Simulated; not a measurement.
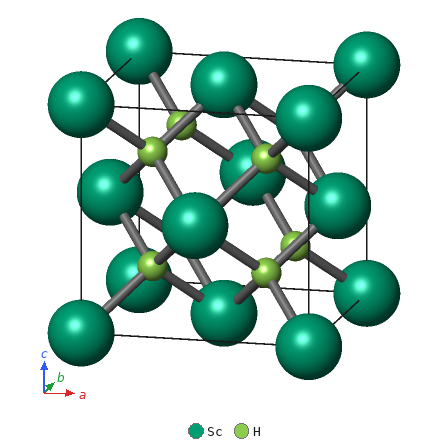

System: ScH₂, space group Fm-3m (No. 225). The picture shows the conventional cell.

Input file:
```
crystal:
  lattice:
    - [0.0, 2.3270183936, 2.3270183936]
    - [2.3270183936, 0.0, 2.3270183936]
    - [2.3270183936, 2.3270183936, 0.0]
  atoms:
    - { symbol: Sc, position: [0.0, 0.0, 0.0] }
    - { symbol: H, position: [0.25, 0.25, 0.25] }
    - { symbol: H, position: [0.75, 0.75, 0.75] }
basis:
  ecutwfc: 420
kpoints:
  mp_grid: { grid: [16, 16, 16] }
hamiltonian:
  xc: lda
scf:
  occupations: { method: fermi_dirac, width: 0.15 }
output:
  eigenvalues: true
phonons:
  method: dfpt
  eigenvectors: true
```

Computed with an electronic-structure code: harmonic phonon frequencies at the zone centre with atoms at rest in the given cell, without the long-range term of polar modes, the three translations left out, imaginary frequencies are negative; plane waves with PAW datasets, Γ-centred k mesh. Level: LDA, no spin polarisation.

wave cutoff 420 eV; k mesh 16×16×16; occupations Fermi–Dirac; smearing width 0.15 eV; volume relative to the relaxed cell 0.98; phonon method linear response.

Describe the result: the zone-centre optical phonon frequencies (the three acoustic modes are left out).

No frequency is imaginary, so the structure is stable to these displacements (zone-boundary modes weren't tested here). The highest mode lies at 1252.2 cm⁻¹. The optical modes lie at 1076.8 (×3), 1252.2 (×3) cm⁻¹.

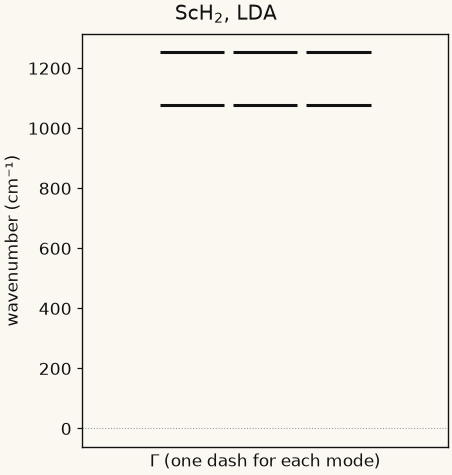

Note: metal sensitive to the k mesh.

The LDA phonon run behind this took 26 s (wall time) on one thread (processor not recorded). The program was a development build.
